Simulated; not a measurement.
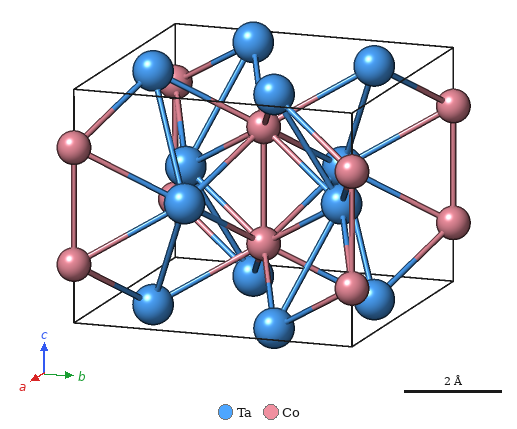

Structure drawing (ball-and-stick), viewed slightly off an axis. The frame is the conventional unit cell; atoms at its boundary are shown with their periodic copies.

Ta2Co, space group I4/mcm (No. 140), a = 6.128 Å, b = 6.128 Å, c = 4.978 Å, α = 90.00°, β = 90.00°, γ = 90.00°. It goes back to a structure as deposited in the Crystallography Open Database. Earlier steps of the study, as a rule a relaxation of our own, may have changed the cell and positions, so they can lie some per cent off the listed ones. It was run through an electronic-structure code as a DFT input.

This one geometry was computed with an electronic-structure code (DFT, plane waves, PAW) at three levels of theory: LDA, r2SCAN and PBE.

### Which level gives the highest pressure at this volume, and what does that say about its equilibrium volume?

Highest: PBE (0.0 GPa), which points to the largest equilibrium volume. Lowest, with the smallest volume: LDA (-13.3 GPa). Levels within 0.5 GPa of each other can't be told apart.

### How does the band gap change with the level of theory?

All levels give a metal.

### Collect the results in a table.

| level | cutoff (eV) | k-mesh of the run's cell | gap (eV) | pressure (GPa) |
| --- | --- | --- | --- | --- |
| LDA | 420 | 10×10×10 | metal | -13.3 |
| r2SCAN | 500 | 10×10×10 | metal | -4.2 |
| PBE | 420 | 10×10×10 | metal | 0.0 |

Gaps are taken on the k-mesh or band path of each run.

Wall time of the runs with 6 atoms in the input: PBE single point, 2.5 min; LDA single point, 2.7 min; r2SCAN single point, 3.9 min. They ran on one thread of Arm Neoverse V1. Launch command: `dft run input.yaml --threads 1 --pin off --max-ram 2560MiB --backend cpu --events-out ev --progress --plain --runs-dir out`. The times give a sense of scale, and aren't a controlled comparison. The hosts were shared with other jobs. The program was a development build.
